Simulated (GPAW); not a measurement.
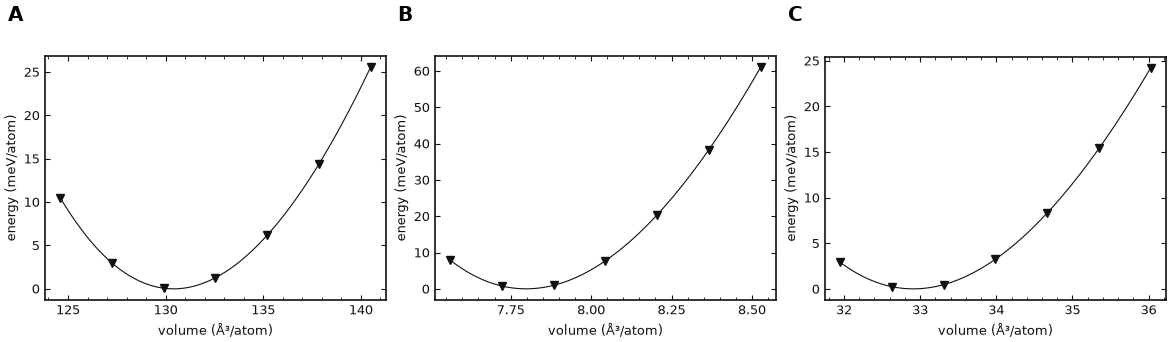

Each panel shows the energy against volume for one of these solids: Br, Cmce (No. 64); P, Pmna (No. 53); SiO₂, P4_2/mnm (No. 136).

Calculation (GPAW 26.7.0): PAW DFT in plane waves, on a grid or in atomic orbitals, no spin polarisation; energies at scaled volumes of the given cell, shape and fractions fixed, counted from the fit's minimum, third-order Birch-Murnaghan fit. Level: LDA.

**Which panel belongs to which solid?**

A is P (energy from 0.07 meV/atom to 25.54 meV/atom, V0 130.4 Å³/atom, B0 12 GPa); B is SiO₂ (energy from 0.77 meV/atom to 61.07 meV/atom, V0 7.798 Å³/atom, B0 336 GPa); C is Br (energy from 0.24 meV/atom to 24.25 meV/atom, V0 32.91 Å³/atom, B0 31.4 GPa).

For Br, limits of the calculation: the atomic fractions, and in a volume scan the shape, are frozen while scaling, which makes layered, chain and framework solids too stiff.

For P, limits of the calculation: the atomic fractions, and in a volume scan the shape, are frozen while scaling, which makes layered, chain and framework solids too stiff.

For SiO₂, limits of the calculation: the atomic fractions, and in a volume scan the shape, are frozen while scaling, which makes layered, chain and framework solids too stiff.

Run times: 3 timed runs behind this (LDA equation of state; inputs of 4 to 6 atoms) needed 6.5 to 8.9 min of wall time each, on one thread of various Arm Neoverse and Intel Xeon processors. The hosts were shared, so the times are rough.
